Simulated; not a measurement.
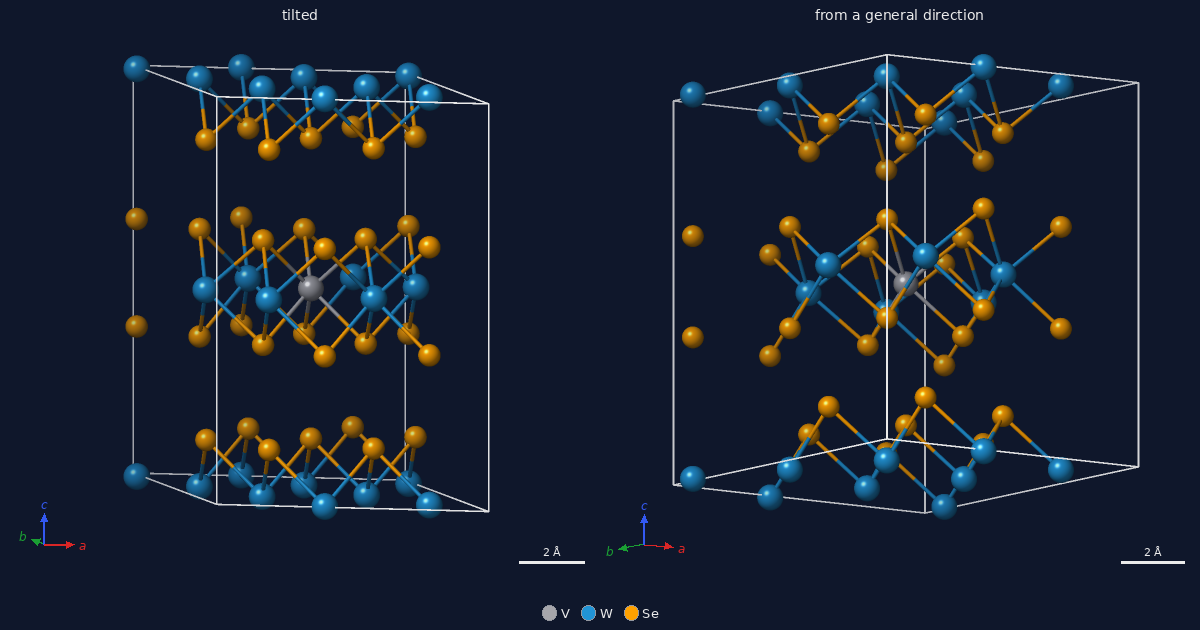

We look at a ball-and-stick model of the crystal slightly off an axis and from a general direction. Atoms at the boundary of the supercell (the box) are drawn once for each face, edge or corner they touch. The host is WSe$_{2}$, in a cell of 42 sites, and the cell is neutral.

### What kind of defect was put in?

Vanadium on a tungsten site (a substitutional impurity). It is bonded to six Se in a trigonal prismatic arrangement at about 2.5 Å. Some metal-metal contacts may not be counted.

Computational set-up: DFT PBE+D3(BJ), scalar-relativistic, plane waves, PAW, cutoff 420 eV, the zone sampled with 2×2×2 points, Gaussian smearing of 0.01 eV, collinear spins.

### Is there a net spin in the supercell?

Yes, a net moment of 0.4 μB per cell in this solution.

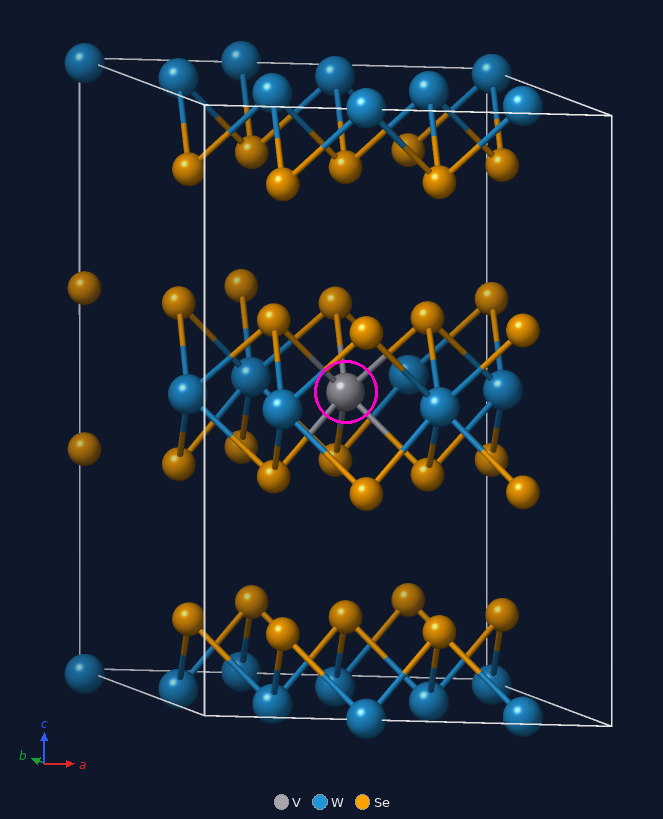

The same cell with a ring at the defect's site.

The atoms were relaxed in the host's cell with the program, DFT PBE+D3(BJ), scalar-relativistic, plane waves, PAW.
